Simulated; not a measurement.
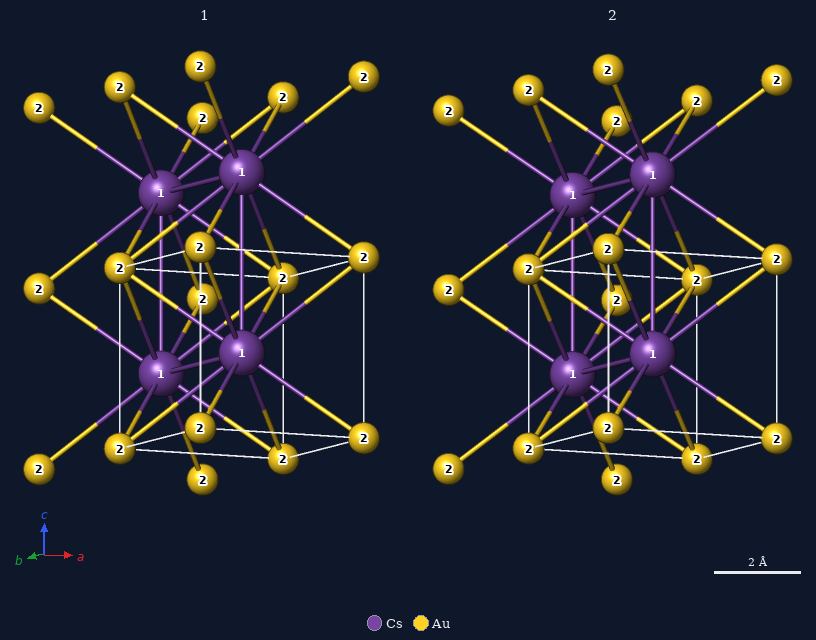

Two geometries of solid CsAu (set up in Pm-3m): one is the relaxed structure, the other was perturbed away from it. The picture is a ball-and-stick view of the cell of the calculation, repeated 1 × 2 × 2 with one cell outlined, seen from a free direction.

Theory: DFT r2SCAN, scalar-relativistic, plane waves, PAW. Set-up: plane-wave cutoff 500 eV; k-point mesh 6 × 6 × 6; occupations gaussian; smearing width 0.02 eV; no spin polarisation.

Q: Which one is perturbed?

A: Structure 2 is the perturbed one. Uniaxial strain along a, +3.0 %, is applied. The b and c axes and the atoms are relaxed. The energy rises by 1.8 meV per atom. Pressure: 0.0 GPa before, −0.2 GPa after. The principal stresses (compression positive) are −0.5 GPa along a and none across it. The drawn cell changes as follows: a 4.275 → 4.403 Å (+3.0 %), b = c 4.275 → 4.237 Å (−0.9 %); the volume changes by +1.2 %. The atoms keep their places relative to the cell (all moves are under 0.005 Å). Some distances before and after: Cs–Cs 4.275 → 4.237 to 4.403 Å, Au–Cs 3.702 → 3.718 Å. The space group (tolerance 0.01 Å) goes from Pm-3m (No. 221) to P4/mmm (No. 123).

Wall-clock times with 2 atoms in the input, where recorded: r2SCAN single point, 4.2 s; r2SCAN cell relaxation, 21 s. They ran on one thread of Intel Xeon Platinum 8488C (Sapphire Rapids). The times give a sense of scale, and aren't a controlled comparison. The hosts were shared with other jobs. The program was a development build.
